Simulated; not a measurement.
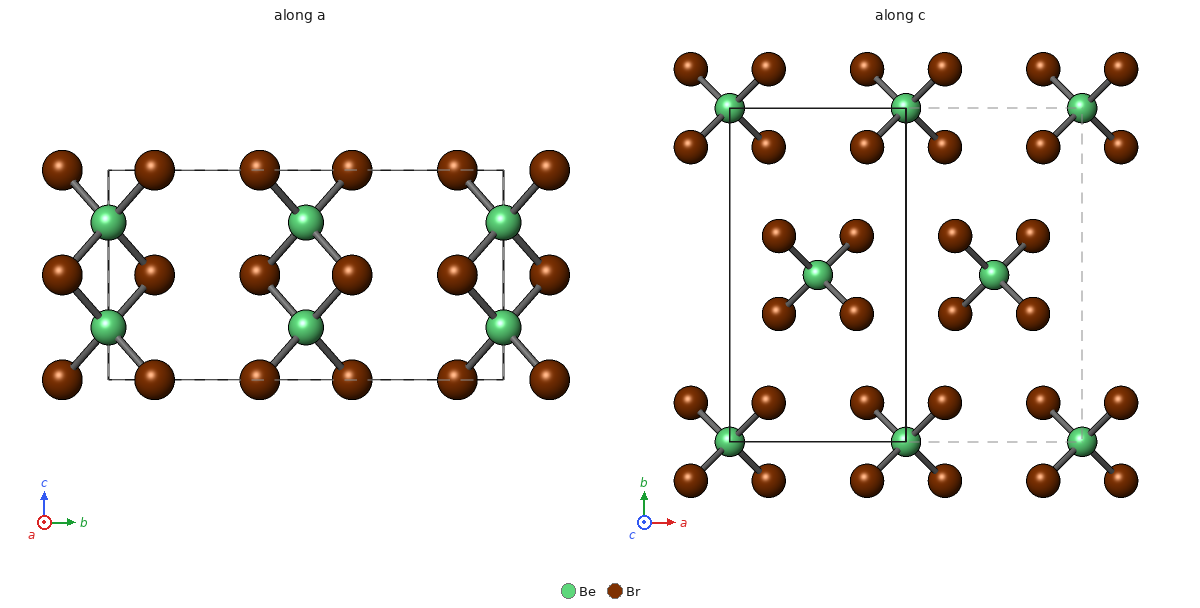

The image is a ball-and-stick drawing of a crystal, viewed along the a axis and along the c axis. Solid lines give the conventional unit cell, repeated here 2×1×1 times. A few atoms beyond the faces are included.

BeBr2, space group Ibam (No. 72), a = 5.45 Å, b = 10.32 Å, c = 5.48 Å, α = 90.00°, β = 90.00°, γ = 90.00°.

Results below were computed with DFT PBE+D3(BJ), scalar-relativistic, plane waves, PAW; the settings were an energy cutoff of 420 eV, k-points about 0.27 Å⁻¹ apart, Gaussian smearing of 0.02 eV, no spin polarisation.

**What is the electronic character?**

An insulator at this level, with a gap of 5.32 eV on the k-mesh (the true edges may lie between mesh points, so the gap can be somewhat smaller).

The initial geometry was a structure based on an entry of the Crystallography Open Database. It was relaxed at fixed volume with DFT PBE+D3(BJ), scalar-relativistic, plane waves, PAW.

Timing: the PBE+D3(BJ) fixed-volume relaxation behind this (6 atoms in its input) took 38 s of wall time on one thread of Arm Neoverse V1, with a peak memory of 0.46 GiB. The host was shared with other jobs. The program was a development build.
